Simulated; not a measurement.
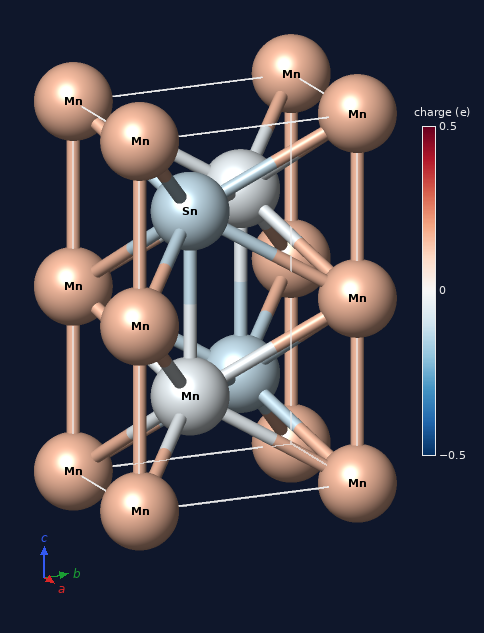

Structure drawing (ball-and-stick), viewed slightly off an axis. The frame is the simulation cell; atoms at its boundary are shown with their periodic copies. The atoms of this Mn$_{2}$Sn cell are coloured by their Bader charge.

Results below were computed with an electronic-structure code, DFT, PAW plane waves, PBE; the settings were a kinetic-energy cutoff of 420 eV, a 9×9×6 k-point mesh, Fermi-Dirac smearing of 0.1 eV, no spin polarisation (a spin-restricted run, not always the ground state).

### Give the charges by element.

Most positive: Mn; most negative: Sn. Charges: about Mn 0.0 to +0.2 e; Sn -0.1 e. Little charge moves, as in a metallic or covalent solid.

About the cell: it is a structure as deposited in the Crystallography Open Database, scaled to 98.4 % of the listed volume, and it is unrelaxed. A calculation with the program used it as input.

At this level of theory the cell isn't at rest (stretched, at -8 GPa), so its distances can differ from those at equilibrium, the more so the softer the solid.

Run time: the run behind this (6 atoms in its input) needed 2.6 min (wall time) on one thread (processor not recorded). The program was a development build.
